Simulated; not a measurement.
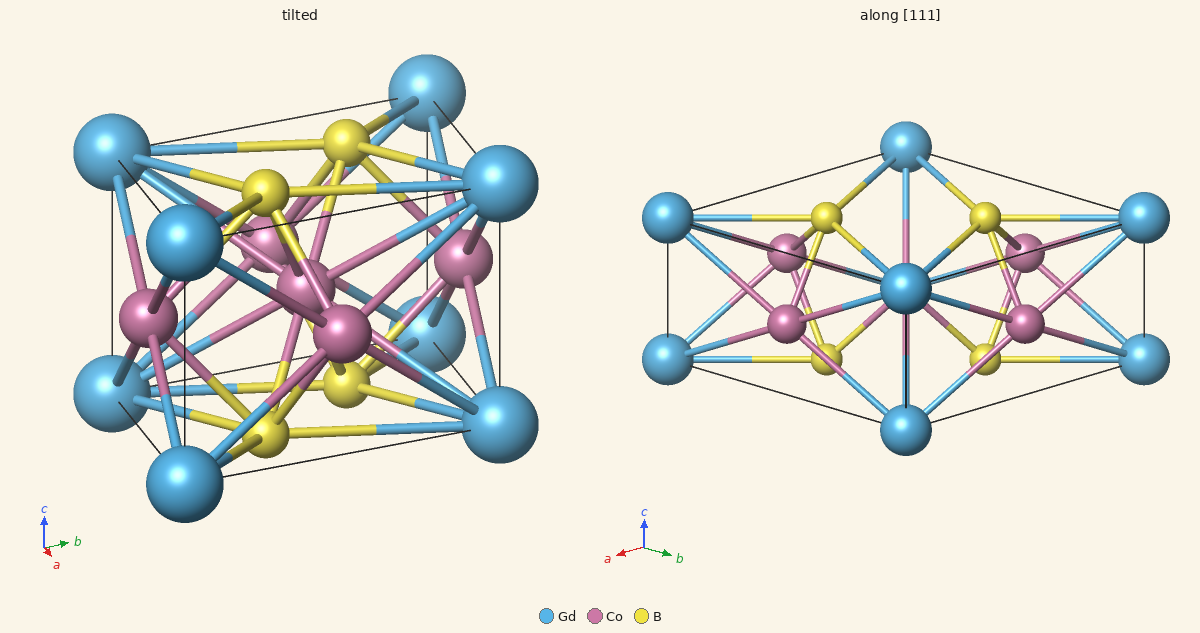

Crystal structure, ball-and-stick style, seen slightly off an axis and along [111]. The conventional unit cell is drawn as a box.

The structure is one of GdCo3B2. Space group: P6/mmm (No. 191). Lattice: primitive hexagonal. The structure type is CeCo₃B₂ type. Atoms per cell: 6 (1 Gd, 3 Co, 2 B). Every Gd atom has twelve Co and six B as neighbours. B is coordinated by six Co and three Gd. Not all metal-metal contacts are counted. The bonds build a three-dimensional framework.

The cell started as a structure as deposited in the Crystallography Open Database. Earlier steps of the study may have refined or changed the cell and positions. A calculation with the program used it as input.

The PBE+U single point with spin-orbit coupling behind this (6 atoms in its input) took 49 s on 4 threads of Arm Neoverse V2, with a peak memory of 1.4 GiB. The host was shared, so the time is rough. The program was a development build.
